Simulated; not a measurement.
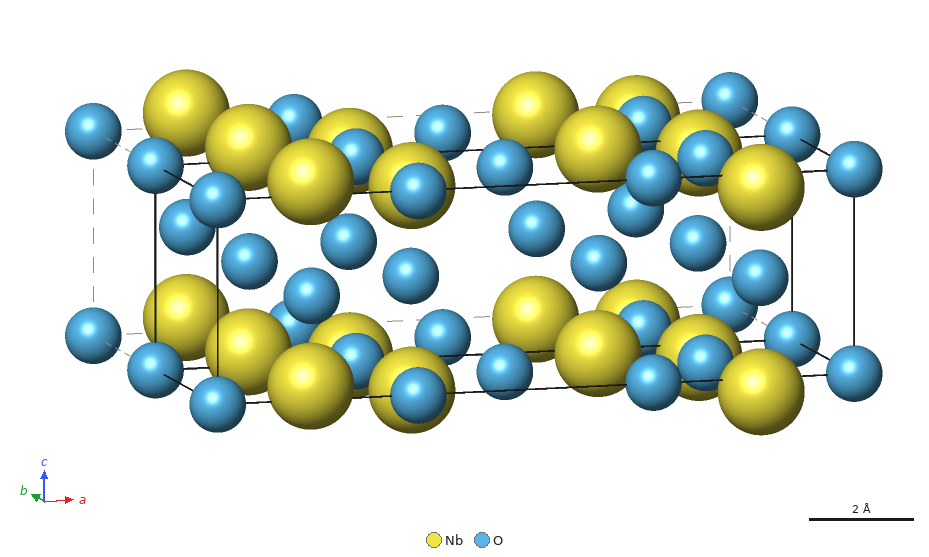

View slightly off an axis, drawn as a spheres-only model. The solid frame is a single conventional unit cell within a 1×2×1 block.

Nb₂O₅, space group C2/m (No. 12), a = 12.98 Å, b = 3.84 Å, c = 4.03 Å, α = 90.00°, β = 90.64°, γ = 90.00°.

The numbers come from DFT PBE, scalar-relativistic, plane waves, PAW, using cutoff 420 eV, k-points about 0.21 Å⁻¹ apart, Gaussian smearing of 0.02 eV, no spin polarisation.

Is the electronic structure metallic or gapped?

Answer. A semiconductor at this level, with a gap of 2.34 eV on the k-mesh (the true edges may lie between mesh points, so the gap can be somewhat smaller).

The model was built from a structure listed in the Materials Project. It is drawn as it came out of a relaxation with the program, DFT PBE, scalar-relativistic, plane waves, PAW.

Run time: the PBE cell relaxation behind this (7 atoms in its input) took 2.7 min of wall time on one thread of Intel Xeon Platinum 8375C (Ice Lake), with a peak memory of 0.68 GiB. The host was shared, and the program was a development build.
